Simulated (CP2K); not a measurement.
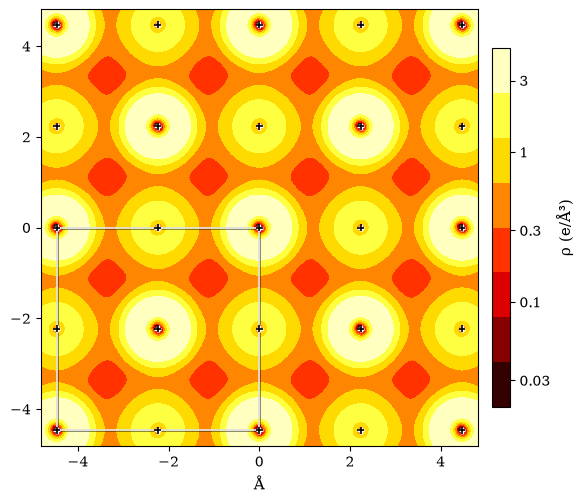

The valence charge density (pseudo) on a plane through atoms (crosses mark nuclei in the plane).

Level of theory: Kohn-Sham DFT of a periodic cell, PBEsol, GTH-PBE with UZH-TZVP basis in CP2K 2026.2.

Candidates:
A. CdO, a = 4.70 Å, b = 4.70 Å, c = 4.70 Å, α = 90.00°, β = 90.00°, γ = 90.00°. Space group Fm-3m.
B. NbC, a = 4.47 Å, b = 4.47 Å, c = 4.47 Å, α = 90.00°, β = 90.00°, γ = 90.00°. Space group Fm-3m.
C. SiO2, a = 4.23 Å, b = 4.23 Å, c = 2.69 Å, α = 90.00°, β = 90.00°, γ = 90.00°. Space group P4₂/mnm; a cell that goes back to a database of computed crystals (as listed there, or changed since), not necessarily the ambient phase; computed pressure about −3 GPa in this cell.

**Which candidate gave the map?**

Candidate B: NbC on the (001) plane of the conventional cell, which holds Nb and C. Nb–C (2.23 Å): ρ is about 0.56 e/Å³ halfway.

Time and hardware: 3 timed runs behind this (PBEsol single point; inputs of 2 to 6 atoms) took 25 s to 2.5 min of wall time each, on 1 to 4 threads or MPI ranks of Arm Neoverse V2 or Intel Xeon Platinum 8375C (Ice Lake). The hosts were shared with other jobs, which can slow a run.
